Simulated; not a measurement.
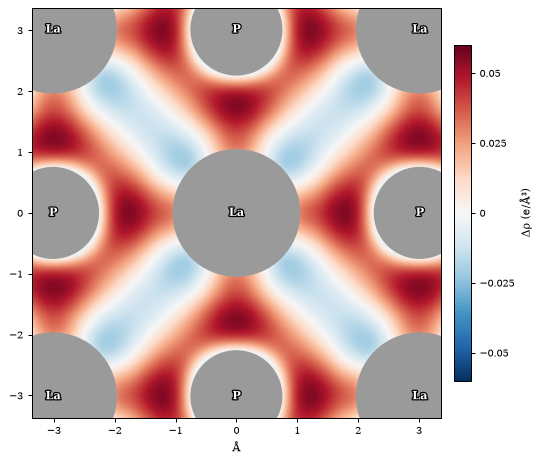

Figure 1: LaP. Density of the crystal less the densities of its La sublattice and of the rest (P), each computed alone with the atoms in place (the rest with spin, the La sublattice without): a map on the (001) plane of the conventional cell, with grey discs over the atomic cores. Cores are masked to 1.0 Å (La) and 0.8 Å (P).

Space group Fm-3m.

Theory: DFT r2SCAN, scalar-relativistic, plane waves, PAW.

In a PAW calculation such maps are meaningful between the atoms, not at the nuclei.

Q: Which way does charge flow, and where does it go?

A: Over the whole cell, outside the masked cores, the largest gain, 0.06 e/Å³, lies 1.3 Å from a phosphorus nucleus and 1.8 Å from a lanthanum one, and the largest loss, 0.04 e/Å³, lies 1.3 Å from a lanthanum nucleus. About 0.5 e is rearranged for each La atom. By Bader's partition La carries +1.71 e, so it gives electrons to the rest.

Q: How much energy binds the La sublattice to the rest, with both frozen?

A: E(crystal) − E(La sublattice) − E(rest) is −7.5 eV for each La atom (negative: bound). The references are the frozen sublattices, not the elements, so this isn't a formation energy. A moment in a sublattice run without spin would make it less negative.

Run times: 22 s (whole crystal), 27 s (the rest) and 13 s (sublattice La), on 1 thread of Arm Neoverse N1 (shared host).
